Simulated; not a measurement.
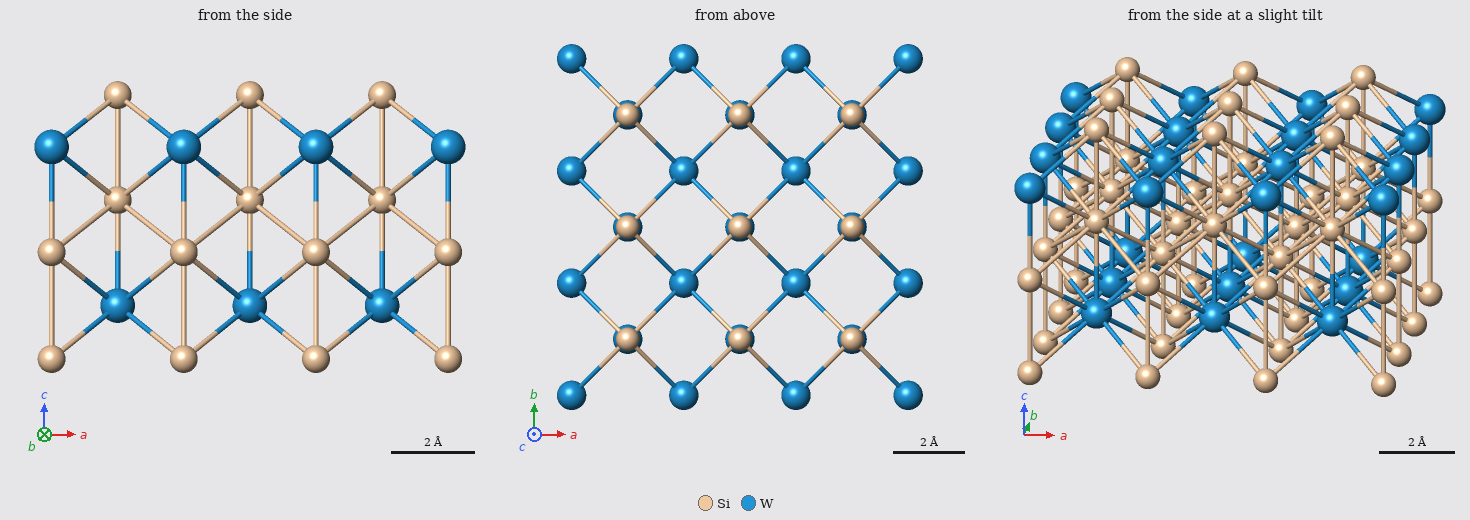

A ball-and-stick picture of a periodic slab, seen from the side, from above and from the side at a slight tilt. The surface normal points up in side views; the vacuum is left out. 3×3 cells are drawn in the plane, with atoms at the edges repeated.

The cell holds 4 Si, 2 W. The slab was cut from bulk Si2W (I4/mmm).

Give the termination of both faces.

Answer. The top face ends in Si, the bottom face in Si. The two faces are alike.

What is its extent along the surface normal?

Answer. About 6 Å from the lowest to the highest atom.

What is the stacking of atomic planes, top to bottom?

Answer. Six planes: Si / W / Si / Si / W / Si.

Which (hkl) is this?

Answer. (0 0 1).

All computed values are from DFT PBEsol, scalar-relativistic, plane waves, PAW. Settings: a cutoff energy of 420 eV, k-point mesh 9×9×1, Gaussian smearing of 0.1 eV, no spin polarisation.

Give the work function of each face.

Answer. 4.56 eV at the top and 4.62 eV at the bottom.

The cell started as a structure based on an entry of the Crystallography Open Database, from which, or from its relaxed cell, a slab was cut. The atoms were relaxed in a fixed cell with DFT PBEsol, scalar-relativistic, plane waves, PAW, but for three held in place.

Run time: a run of the PBEsol relaxation behind this (6 atoms in its input) needed 24 s (wall time) on one thread of Intel Xeon 6975P-C (Granite Rapids), with a peak memory of 0.5 GiB. Launch command: `dft run input.yaml --threads 1 --pin off --max-ram 2560MiB --backend cpu --events-out ev --progress --plain --runs-dir out`. The host was shared with other jobs. The program was a development build.
